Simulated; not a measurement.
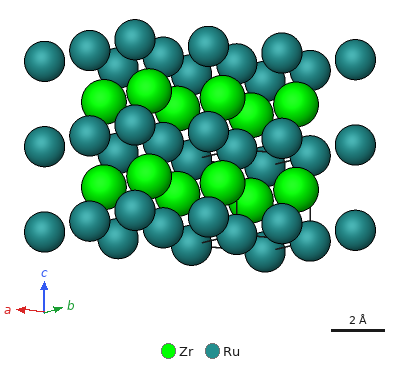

Crystalline ZrRu (a generated structure, set up in Pm-3m), before the relaxation. A spheres-only model of the cell of the calculation, repeated 3 × 2 × 2 with one cell outlined, seen from a free direction.

Case: Os → Ru on all its sites, cell and atoms relaxed.

These are results of an electronic-structure code, DFT PBE, scalar-relativistic, plane waves, PAW, not measurements.

The input:
```yaml
crystal:
  lattice:
    - [3.2964545292, 0.0, 0.0]
    - [0.0, 3.2964545292, 0.0]
    - [0.0, 0.0, 3.2964545292]
  atoms:
    - { symbol: Zr, position: [0.5, 0.5, 0.5] }
    - { symbol: Ru, position: [0.0, 0.0, 0.0] }
basis:
  ecutwfc: 420
kpoints:
  mp_grid: { grid: [12, 12, 12] }
hamiltonian:
  xc: pbe
scf:
  occupations: { method: gaussian, width: 0.1 }
output:
  forces: true
  stress: true
  eigenvalues: true
relax:
  adjacent_minimum: "off"
  f_tol: 0.01
  max_steps: 60
  cell: { stress_tol: 0.1 }
```

Predict the outcome.

Over 2 accepted moves (4 points after the start) the energy falls by 5.7 meV per atom. All forces vanish by symmetry, so only the cell relaxes. Pressure: −4.19 GPa at the start and 0.02 GPa at the end. The line search rejected the trial step at point 1 of the run. The SCF was repeated once at an unchanged geometry on a basis and grid sized afresh for the cell, which shifted the energy by 0.1 meV per atom at most. The atoms keep their places relative to the cell (all moves are under 0.005 Å). The drawn cell changes as follows: a = b = c 3.296 → 3.270 Å (−0.8 %); the volume changes by −2.4 %. Near-neighbour distances that change, for instance: Zr1–Zr1 3.296 → 3.270 Å, Zr1–Ru2 2.855 → 2.832 Å. The space group stays Pm-3m (No. 221).

Timing: the PBE cell relaxation behind this (2 atoms in its input) took 8.5 s of wall time on one thread (processor not recorded). The program was a development build.
